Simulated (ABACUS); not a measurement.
**Energy of HfBe$_{2}$ along an even scaling of the cell**

System: HfBe$_{2}$ (P6/mmm, 3 atoms in the cell).
Method: Kohn-Sham DFT of a periodic cell, PBE, PseudoDojo NC SR 0.4.1 PBE standard, no spin polarisation (ABACUS 3.10.1).

The 7 runs differ only in the geometry, by an even scaling of the cell at fixed fractional positions. The structure derives from a Materials Project entry.

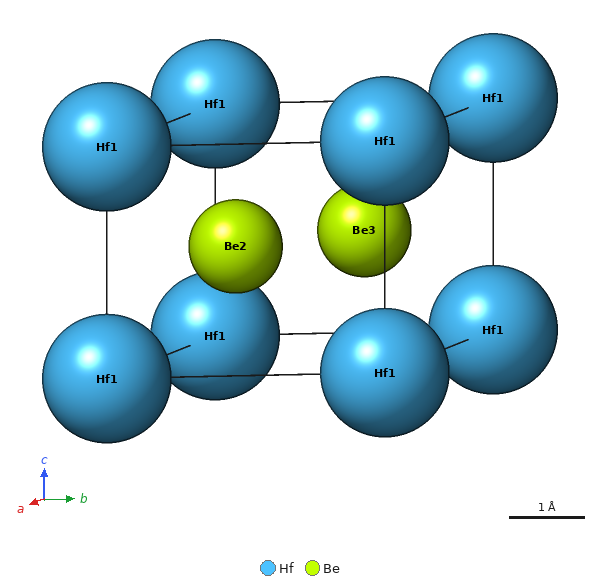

Figure 1. The structure of run 4 (spheres-only view of the cell of the calculation, seen slightly off an axis; atoms are numbered from 1 in the order of the input).

## The input of run 4
```
INPUT_PARAMETERS
suffix              HfBe2
calculation         scf
basis_type          pw
pseudo_dir          ./
symmetry            1
dft_functional      pbe
ecutwfc             89
pseudo_rcut         10
nspin               1
nbands              14
ks_solver           dav
smearing_method     fd
smearing_sigma      0.00367493
scf_thr             1e-08
scf_nmax            100
mixing_type         broyden
mixing_beta         0.7
cal_force           1
cal_stress          1
kpar                4
```

## File STRU of run 4
```
ATOMIC_SPECIES
Hf 178.4900 Hf.upf
Be 9.0122 Be.upf

LATTICE_CONSTANT
1.8897261246

LATTICE_VECTORS
3.7795013321 0.0000000000 0.0000000000
-1.8897506660 3.2731441672 0.0000000000
0.0000000000 0.0000000000 3.1699582000

ATOMIC_POSITIONS
Direct

Hf
0.0
1
0.0000000000 0.0000000000 0.0000000000 1 1 1

Be
0.0
2
0.6666666667 0.3333333333 0.5000000000 1 1 1
0.3333333333 0.6666666667 0.5000000000 1 1 1
```

## File KPT of run 4
```
K_POINTS
0
Gamma
8 8 8 0 0 0
```

Command:
```bash
OMP_NUM_THREADS=1 mpirun -np 4 abacus > log
```

Lattice vectors (Å) and fractional positions of run 4:
```
   3.779501    0.000000    0.000000
  -1.889751    3.273144    0.000000
   0.000000    0.000000    3.169958
Hf  0.000000  0.000000  0.000000
Be  0.666667  0.333333  0.500000
Be  0.333333  0.666667  0.500000
```

Run 6 differs from it as follows:
```diff
-3.7795013321 0.0000000000 0.0000000000
--1.8897506660 3.2731441672 0.0000000000
-0.0000000000 0.0000000000 3.1699582000
+3.8292373164 0.0000000000 0.0000000000
+-1.9146186581 3.3162167931 0.0000000000
+0.0000000000 0.0000000000 3.2116729600
```

## Results, with one run withheld

```csv
run,volume per atom (Å³),"free energy per atom, from the lowest run given (meV)",pressure (GPa)
1,12.287,26.80,10.24
2,12.549,12.82,6.90
3,12.810,4.04,3.86
4,13.072,0.00,1.09
5,13.333,0.27,−1.42
6,13.595,?,?
7,13.856,12.21,−5.80
```

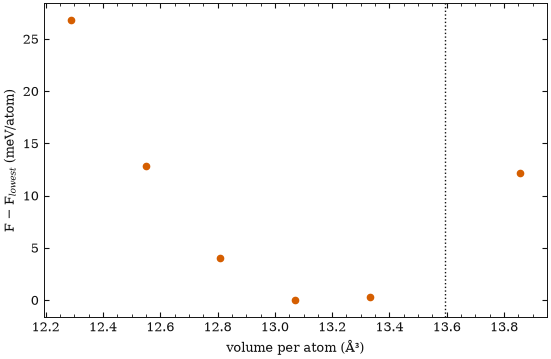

Figure 2. Free energy per atom of the runs given; the dotted line marks run 6.

What should run 6 give?

A cubic polynomial in V^(−2/3) (the Birch–Murnaghan form), fitted to the 6 runs given, misses them by at most 0.01 meV per atom. With x = V^(−2/3) − 0.18117 Å⁻², it reads F = 1.0697 + 1463 x + 3.664e+05 x² − 3.1093e+05 x³ (meV per atom). At run 6 it gives 4.46 meV per atom, and the run itself gives 4.46. The slope of the fit gives a pressure −dF/dV of −3.70 GPa there, and the run prints −3.71 GPa. The fit has its minimum at 13.185 Å³ per atom, where V d²F/dV² gives 128 GPa. Cell shape and fractional positions are held, so this is the stiffness under even scaling; the relaxed bulk modulus wasn't computed.

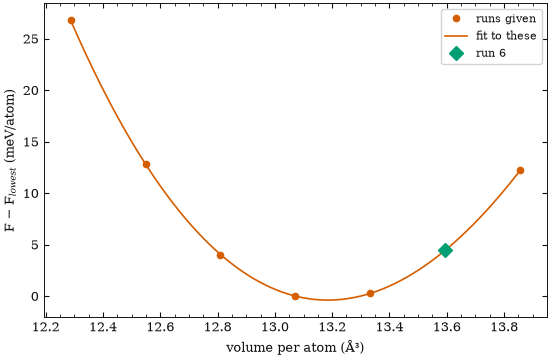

Figure 3. The fit and the withheld run.

## Some lines of the output (run 6)
```
[...]
                          Volume (Bohr^3) = 275.222
                             Volume (A^3) = 40.7836
 E_Fermi        0.7792244310         10.6018922828
 E_Fermi        0.7512637963         10.2214683303
 E_Fermi        0.7584114770         10.3187175159
 E_Fermi        0.7575915929         10.3075624198
 E_Fermi        0.7574772357         10.3060065105
 E_KS(sigma->0) -168.6825150302      -2295.0433573808
 E_Fermi        0.7575038883         10.3063691376
 final etot is -2295.0497697 eV
 EFERMI = 10.306369138 eV
 TOTAL-PRESSURE: -37.146616 KBAR
 !FINAL_ETOT_IS -2295.0497697268078809 eV
```

Notes: Spin–orbit coupling is left out, which matters for Hf.

Run times: 7 timed runs behind this (PBE equation of state; inputs of 3 atoms) needed 8.3 to 11 s of wall time each (median 8.5 s), on 4 MPI ranks of Intel Xeon Platinum 8488C (Sapphire Rapids). The hosts were shared with other jobs.
